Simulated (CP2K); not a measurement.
**Energy of InSe along an even scaling of the cell**

System: InSe (R3m, 4 atoms in the cell).
Method: Kohn-Sham DFT of a periodic cell, PBEsol, GTH-PBE with UZH-TZVP basis, no spin polarisation (CP2K 2026.2).

The 6 runs differ only in the geometry, by an even scaling of the cell at fixed fractional positions. The structure derives from an entry of the Crystallography Open Database.

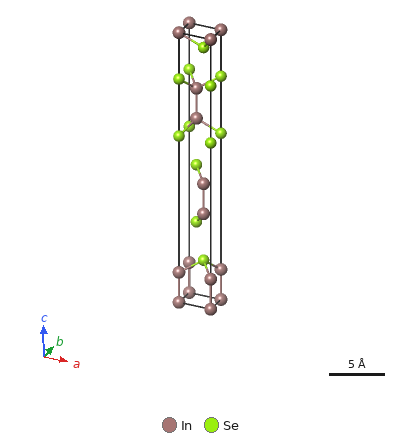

Figure 1. The structure of run 4 (ball-and-stick view of the cell 3 times as large as that of the calculation, set on its symmetry axes, seen slightly off an axis).

### Input of run 4
```
&GLOBAL
  PROJECT inse_eos
  RUN_TYPE ENERGY_FORCE
  PRINT_LEVEL LOW
&END GLOBAL
&FORCE_EVAL
  METHOD QS
  STRESS_TENSOR ANALYTICAL
  &DFT
    BASIS_SET_FILE_NAME BASIS_MOLOPT_UZH
    POTENTIAL_FILE_NAME POTENTIAL_UZH
    WFN_RESTART_FILE_NAME previous-RESTART.kp
    &MGRID
      CUTOFF 450
      REL_CUTOFF 60
      NGRIDS 5
    &END MGRID
    &QS
      METHOD GPW
      EPS_DEFAULT 1.0E-10
    &END QS
    &KPOINTS
      SCHEME MONKHORST-PACK 8 8 8
      GAMMA_CENTERED T
      SYMMETRY T
      SYMMETRY_BACKEND SPGLIB
    &END KPOINTS
    &SCF
      SCF_GUESS RESTART
      EPS_SCF 1.0E-6
      MAX_SCF 100
      ADDED_MOS 14
      CHOLESKY OFF
      EPS_EIGVAL 1.0E-7
      &DIAGONALIZATION ON
        ALGORITHM STANDARD
      &END DIAGONALIZATION
      &MIXING ON
        METHOD BROYDEN_MIXING
        ALPHA 0.4
        BETA 1.5
        NBUFFER 8
      &END MIXING
      &SMEAR ON
        METHOD FERMI_DIRAC
        ELECTRONIC_TEMPERATURE [K] 580.226
      &END SMEAR
    &END SCF
    &XC
      &XC_FUNCTIONAL
        &GGA_X_PBE_SOL
        &END GGA_X_PBE_SOL
        &GGA_C_PBE_SOL
        &END GGA_C_PBE_SOL
      &END XC_FUNCTIONAL
    &END XC
    &PRINT
      &KPOINTS ON
      &END KPOINTS
      &MULLIKEN ON
      &END MULLIKEN
      &MO ON
        ENERGIES T
        OCCUPATION_NUMBERS T
        &EACH
          QS_SCF 0
        &END EACH
        ADD_LAST NUMERIC
      &END MO
    &END PRINT
  &END DFT
  &SUBSYS
    &CELL
      ABC 8.8082037161 8.8082037160 8.8082037160
      ALPHA_BETA_GAMMA 26.4251818032 26.4251818028 26.4251818028
      PERIODIC XYZ
    &END CELL
    &COORD
      In  21.8453272155 5.1288401635 3.0699882789
      In  0.0000000000 0.0000000000 0.0000000000
      Se  4.2259866626 0.9921760343 0.5938903726
      Se  9.4279574467 2.2134933634 1.3249386731
    &END COORD
    &KIND In
      BASIS_SET TZVP-MOLOPT-PBE-GTH-q13
      POTENTIAL GTH-PBE-q13
    &END KIND
    &KIND Se
      BASIS_SET TZVP-MOLOPT-PBE-GTH-q6
      POTENTIAL GTH-PBE-q6
    &END KIND
    &PRINT
      &ATOMIC_COORDINATES ON
      &END ATOMIC_COORDINATES
      &CELL ON
      &END CELL
      &SYMMETRY ON
      &END SYMMETRY
    &END PRINT
  &END SUBSYS
  &PRINT
    &FORCES ON
    &END FORCES
    &STRESS_TENSOR ON
    &END STRESS_TENSOR
  &END PRINT
&END FORCE_EVAL
```

Command:
```bash
OMP_NUM_THREADS=1 mpirun -n 4 cp2k.psmp -i inse_eos.inp -o inse_eos.out
```

Run 2 has the same physical settings and fractional positions; its lattice vectors (Å) are:
```
   8.631992    0.000000    0.000000
   7.730089    3.841485    0.000000
   7.730089    1.814868    3.385744
```

### Results, with one run withheld

```tsv
run	volume per atom (Å³)	free energy per atom, from the lowest run given (meV)	pressure (GPa)	gap on the mesh (eV)
1	27.483	35.00	5.07	0.46
2	28.068	?	?	?
3	28.652	8.48	2.31	0.34
4	29.822	0.00	0.10	0.25
5	30.406	1.36	−0.83	0.20
6	30.991	5.93	−1.66	0.16
```

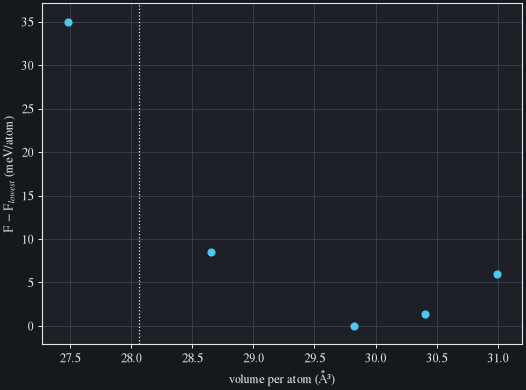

Figure 2. Free energy per atom of the runs given; the dotted line marks run 2.

What should run 2 give?

A cubic polynomial in V^(−2/3) (the Birch–Murnaghan form), fitted to the 5 runs given, misses them by under 0.01 meV per atom. With x = V^(−2/3) − 0.10492 Å⁻², it reads F = 1.0973 + 2084 x + 9.7697e+05 x² + 3.4622e+06 x³ (meV per atom). At run 2 it gives 19.21 meV per atom, and the run itself gives 19.23. The slope of the fit gives a pressure −dF/dV of 3.61 GPa there, and the run prints 3.61 GPa. The fit has its minimum at 29.882 Å³ per atom, where V d²F/dV² gives 49.6 GPa. Cell shape and fractional positions are held, so this is the stiffness under even scaling; the relaxed bulk modulus wasn't computed and can be far lower in a crystal of layers, chains or molecules like this one. The gap on the mesh goes, without turning, from 0.46 eV in run 1 to 0.16 eV in run 6; run 2 has 0.40 eV. These are gaps of this functional on this mesh, which can miss the band edges; they aren't the measured gap.

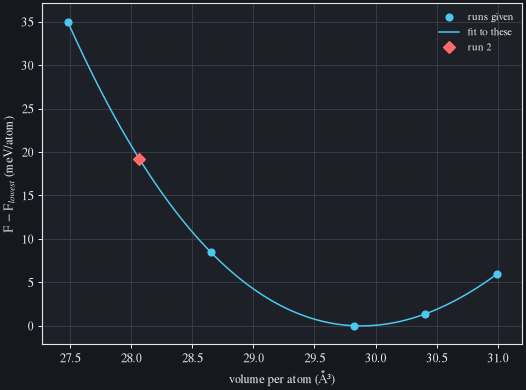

Figure 3. The fit and the withheld run.

### Some lines of the output (run 2)
```
[...]
 CELL| Volume [angstrom^3]:                                           112.270148
 CELL_REF| Volume [angstrom^3]:                                       112.270148
                        Smear method:                                FERMI_DIRAC
  Step     Update method      Time    Convergence         Total energy    Change
  Fermi energy:                                                 0.17482821389387
  Total energy:                                              -131.33301577732129
  Total energy (extrapolated to T->0):                       -131.33301486889889
 MO| E(Fermi):            0.174828 a.u.          4.757318 eV
 MO| Band gap:            0.106988 a.u.          2.911289 eV
 MO| Band gap:            0.134816 a.u.          3.668536 eV
```

Run times: 6 timed runs behind this (PBEsol single point; inputs of 4 atoms) took 48 to 62 s of wall time each (median 54 s), on 4 MPI ranks of Arm Neoverse V2. The hosts were shared, so the times are rough.
